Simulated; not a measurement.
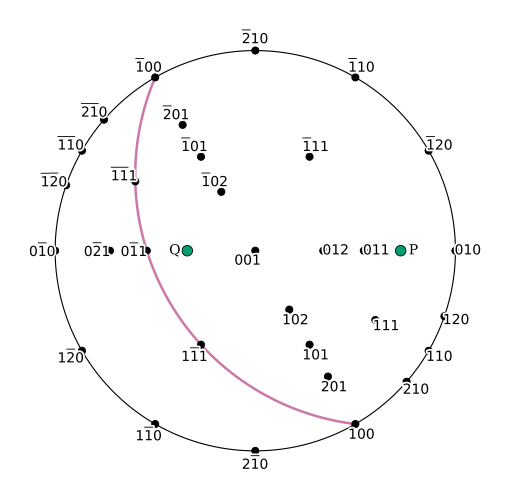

Stereographic projection of plane normals (upper hemisphere) centred on (0 0 1). Crystal: Te, a calculation's input that goes back to an entry of the Crystallography Open Database (an earlier step may have relaxed or displaced it). Geometry calculated from the standardised cell; symmetry tolerance 0.002 Å.

a = 4.447 Å, b = 4.447 Å, c = 5.915 Å, α = 90.00°, β = 90.00°, γ = 120.00°.

**Index the poles marked P, Q.**

P is (0 2 1), in four indices (0 2 −2 1), 72.0° from the centre; Q is (0 −1 2), in four indices (0 −1 1 2), 37.5° from the centre.

**Which zone does the coloured great circle trace?**

The zone [0 1 1]: its poles satisfy k + l = 0.

**What is the angle between the normals of (−1 1 1) and (0 1 2), and what are their d_hkl = 1/|g|?**

46.5°; d = 3.227 Å and 2.346 Å.

Timing: the PBEsol single point behind this (18 atoms in its input) took 8 s on 4 threads (processor not recorded). The program was a development build.
